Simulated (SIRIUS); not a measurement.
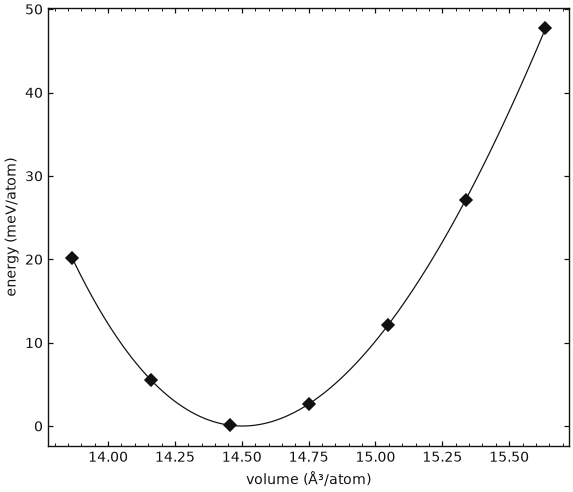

The figure shows the energy against volume.

Computed with SIRIUS 7.12.0: all-electron LAPW DFT, no spin polarisation; energies at scaled volumes of the given cell, shape and fractions fixed, counted from the fit's minimum, third-order Birch-Murnaghan fit. Level: PBEsol.

Q: For which of these solids was it computed?
A. SiO₂, P4_2/mnm (No. 136)
B. Pd, Fm-3m (No. 225)
C. Mo, Im-3m (No. 229)
D. Re, P6_3/mmc (No. 194)

A: B, Pd: energy from 0.07 meV/atom to 47.70 meV/atom, V0 14.5 Å³/atom, B0 207 GPa. The others give: Mo, energy from 0 meV/atom to 115 meV/atom, V0 15.31 Å³/atom, B0 282 GPa; Re, energy from 1.52 meV/atom to 79.90 meV/atom, V0 14.55 Å³/atom, B0 389 GPa; SiO₂, energy from 0.07 meV/atom to 47.48 meV/atom, V0 7.866 Å³/atom, B0 315 GPa.

For Re, limits of the calculation: shape and atomic fractions are frozen while scaling, which makes layered, chain and framework solids too stiff.

For SiO₂, limits of the calculation: shape and atomic fractions are frozen while scaling, which makes layered, chain and framework solids too stiff.

Cost: 4 timed runs behind this (PBEsol equation of state) took 2 to 29 min of wall time each, on 1 to 2 threads of various AMD EPYC, Arm Neoverse and Intel Xeon processors. The hosts were shared with other jobs, which can slow a run.
